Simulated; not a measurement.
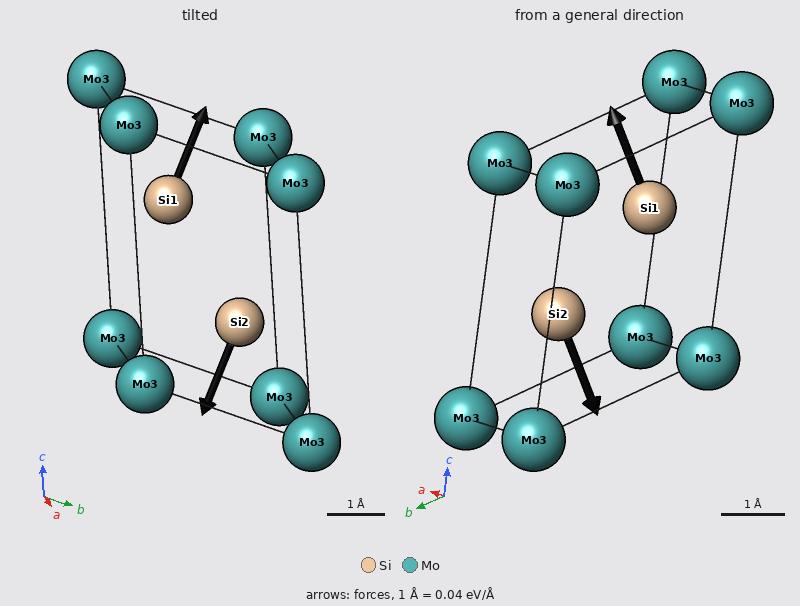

View slightly off an axis and from a general direction, drawn as a spheres-only model. One cell (the run's own, in a reduced setting) is framed, with atoms on its boundary repeated. The arrows are the computed forces on the atoms.

System: Si2Mo. Level of theory and settings: unnamed code, DFT PBE, scalar-relativistic, plane waves, PAW, 420 eV cutoff, k-points about 0.14 Å⁻¹ apart, Gaussian smearing of 0.15 eV, no spin polarisation.

> Is the structure at a minimum of the energy?

No. The atoms still feel forces of up to about 0.056 eV/Å, above a usual threshold of 0.01 to 0.03 eV/Å.

> Find the atom with the largest force.

Si1 and Si2, about 0.056 eV/Å.

It derives from a structure as deposited in the Crystallography Open Database. The cell was then strained or its atoms displaced on purpose. It went into a calculation with the program.

Cost: the PBE single point behind this (3 atoms in its input) took 16 s of wall time on one thread of Arm Neoverse V2, with a peak memory of 0.58 GiB. The host was shared with other jobs. The program was a development build.
